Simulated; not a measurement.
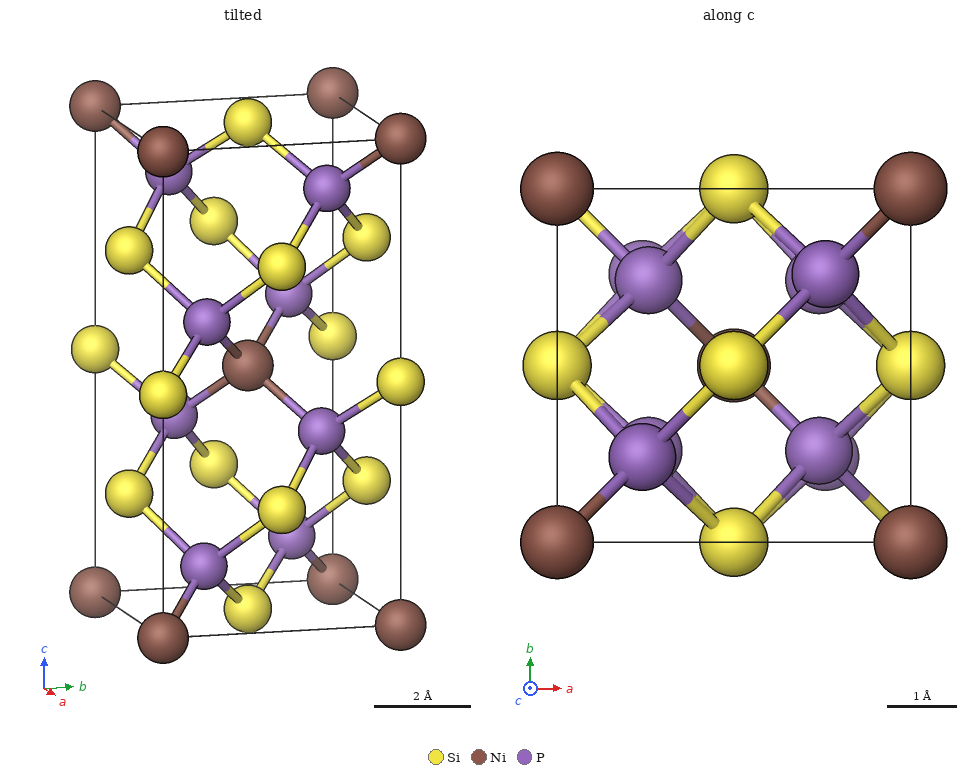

This ball-and-stick model is shown slightly off an axis and along the c axis. The outline marks the conventional unit cell.

Si$_{3}$NiP$_{4}$, space group I-42m (No. 121), a = 5.170 Å, b = 5.170 Å, c = 10.368 Å, α = 90.00°, β = 90.00°, γ = 90.00°. Its origin is a structure listed in the Materials Project. Earlier steps of the study, as a rule a relaxation of our own, may have changed the cell and positions, so they can lie some per cent off the listed ones. It was run through an electronic-structure code as a DFT input.

This one geometry was computed with an electronic-structure code (DFT, plane waves, PAW) at four levels of theory: r2SCAN, PBE, PBE0 and HSE06. It was relaxed beforehand with r2SCAN.

### Which level gives the highest pressure at this volume, and what does that say about its equilibrium volume?

Highest: PBE (2.4 GPa), which points to the largest equilibrium volume. Lowest, with the smallest volume: PBE0 (-0.9 GPa) and HSE06 (-0.7 GPa). Levels within 0.5 GPa of each other can't be told apart.

### How does the band gap change with the level of theory?

PBE: a gap of 0.31 eV, indirect; r2SCAN: a gap of 0.44 eV, indirect; HSE06: a gap of 0.91 eV, indirect; PBE0: a gap of 1.56 eV, indirect.

### Collect the results in a table.

| level | cutoff (eV) | k-mesh of the run's cell | gap (eV) | pressure (GPa) |
| --- | --- | --- | --- | --- |
| r2SCAN | 500 | 8×8×8 | 0.44 | 0.0 |
| PBE | 420 | 8×8×8 | 0.31 | 2.4 |
| PBE0 | 420 | 4×4×4 | 1.56 | -0.9 |
| HSE06 | 420 | 4×4×4 | 0.91 | -0.7 |

Gaps are taken on the k-mesh, the band path or extra points of each run.

Wall times with 8 atoms in the input: PBE band structure, 3.9 s; r2SCAN single point, 6.2 s; PBE0 single point, 54 s; HSE06 single point, 56 s. They ran on 4 threads of AMD EPYC 9R45 (Zen 5). Launch command: `dft run input.yaml --threads 4 --pin off --max-ram 5529MiB --backend cpu --events-out ev --progress --plain --runs-dir out`. Each time covers all that its run computed. The hosts were shared, and the program was a development build.
